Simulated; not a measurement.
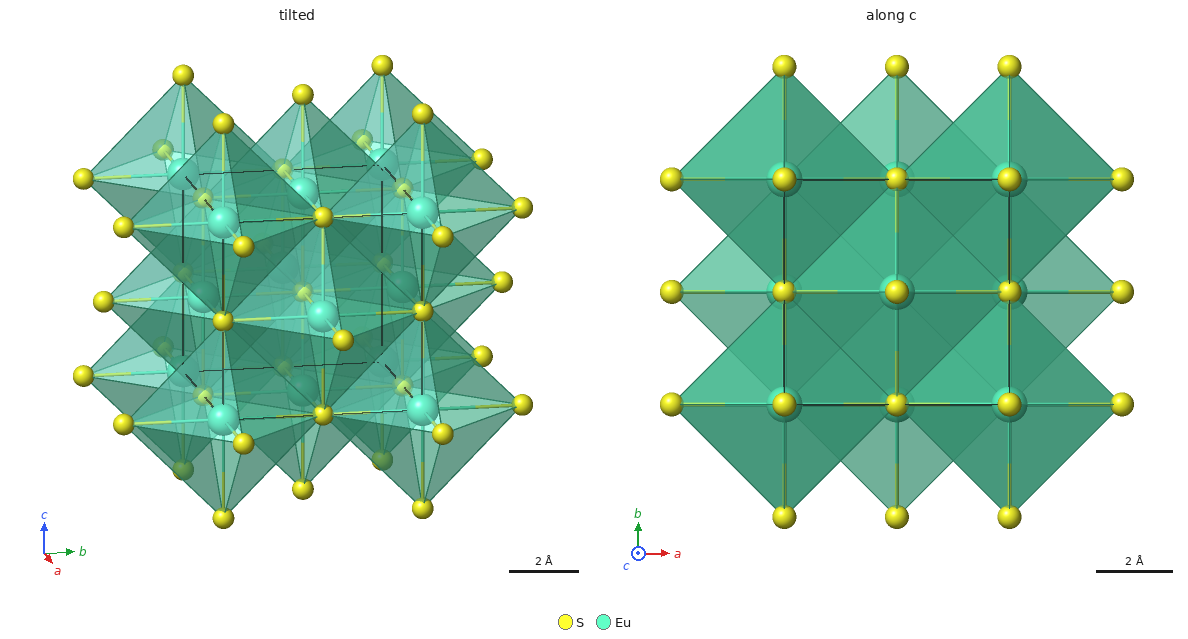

Crystal structure, polyhedral style, seen slightly off an axis and along the c axis. The conventional unit cell is outlined; an atom on or near a face, edge or corner is repeated at each equivalent position. Some atoms of the next cells are drawn as well. Cell: a = 5.97 Å, b = 5.97 Å, c = 5.97 Å, α = 90.00°, β = 90.00°, γ = 90.00°.

Starting structure: a structure as deposited in the Crystallography Open Database, scaled to 96.8 % of the listed volume. A relaxation with DFT, PAW plane waves, PBE+U gave the geometry drawn.

Q: What is this?

A: Composition: EuS. Its lattice is face-centred cubic, its space group Fm-3m (No. 225). This arrangement goes by the name rock salt (NaCl type). With Z = 4, the cell contains 4 Eu, 4 S. The polyhedra are EuS6 octahedra; they share corners and edges. Each S is bonded to six Eu in an octahedral arrangement at about 3.0 Å. The coordination shell of Eu holds six S in an octahedral arrangement at about 3.0 Å.

The calculation used DFT, PAW plane waves, PBE+U, with plane-wave cutoff 420 eV, k-points about 0.29 Å⁻¹ apart, cold smearing of 0.043 eV, U_eff = 4.31 eV on Eu f, collinear spins.

Q: Which atoms carry magnetic moments in this run, and how do they order?

A: The state reached is ferromagnetic. Sizes: Eu 6.9 μB; net moment 14.0 μB in the run's cell of 4 atoms.

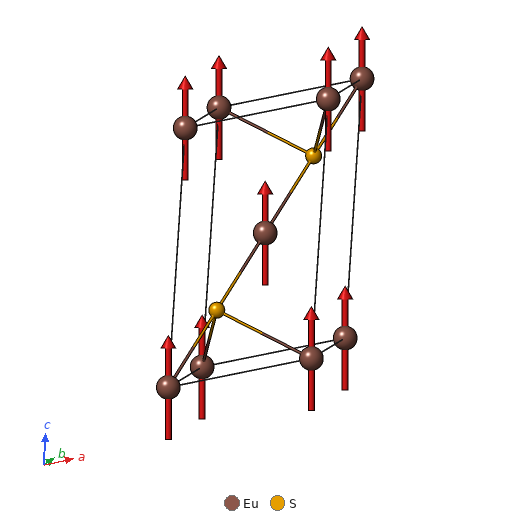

Site moments above 0.25 μB as arrows, small induced ones on non-metal atoms left out (red along the largest or up, blue against, purple across). The run's cell of 4 atoms is drawn in a reduced setting, so axes and origin can differ from the first picture.

Q: Does it come out as a metal, or with a gap?

A: A semiconductor at this level, with a gap of 0.30 eV on the k-mesh.

Q: List the Bader charges.

A: Eu +1.41 e; S -1.41 e.

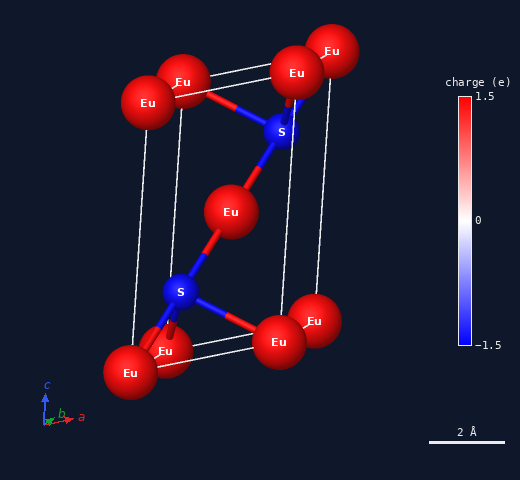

The atoms coloured by those charges. The run's cell of 4 atoms is drawn in a reduced setting, so axes and origin can differ from the first picture.

Q: Has the structure come to rest?

A: Yes. All forces vanish to within 0.01 eV/Å. The pressure is 0.0 GPa, close to zero.

The run behind this (4 atoms in its input) took 48 s of wall time on 2 threads of Intel Xeon 6975P-C (Granite Rapids). The command was `dft run input.yaml --threads 2 --pin off --max-ram 4096MiB --backend cpu --events-out ev --progress --plain --runs-dir out`. The host was shared, and the program was a development build.
